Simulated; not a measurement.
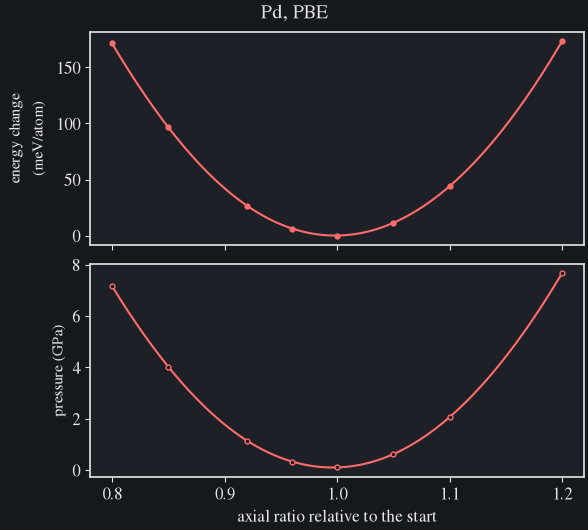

The figure shows the energy change and pressure against relative axial ratio for Pd, space group P6_3/mmc (No. 194).

The given structure:
```
CELL_PARAMETERS angstrom
2.77971 0.00000 0.00000
-1.38986 2.40730 0.00000
0.00000 0.00000 9.17869
ATOMIC_POSITIONS crystal
Pd 0.00000 0.00000 0.00000
Pd 0.33333 0.66667 0.25000
Pd 0.00000 0.00000 0.50000
Pd 0.66667 0.33333 0.75000
```

How it was computed, with an electronic-structure code: deformation of a crystal at fixed volume, lengths along the axis scaled against those across it, fractional coordinates fixed, by plane-wave density functional theory with PAW datasets, free energies less that of the undisturbed cell, pressure positive in compression; scalar-relativistic. Level: PBE, no spin polarisation.

wave cutoff 420 eV; k mesh 24×24×6; occupations Gaussian; smearing width 0.15 eV; k shift (0, 0, 0) (mesh steps); start relaxed; path axial; axis direction (0, 0, 1) (Cartesian unit vector).

Question: At which relative axial ratio is the energy change least?

Answer: The lowest computed point is at relative axial ratio 1.00 (0 meV/atom), in a single well.

Question: Read off the course of the pressure.

Answer: It goes from 7.165 GPa at relative axial ratio 0.80 to 7.667 GPa at 1.20, not monotonically, with a low of 0.106 GPa at 1.00.

Note: the atomic fractions, and in a volume scan the shape, are frozen while scaling, which makes layered, chain and framework solids too stiff.

Cost: 8 of the runs behind this (PBE single point; inputs of 4 atoms) needed 20 to 32 s of wall time each (median 22 s), on one thread of Arm Neoverse V2. Launch command: `dft run input.yaml --threads 1 --pin off --max-ram 2560MiB --backend cpu --events-out ev --progress --plain --runs-dir out`. The hosts were shared, so the times are rough. The program was a development build.
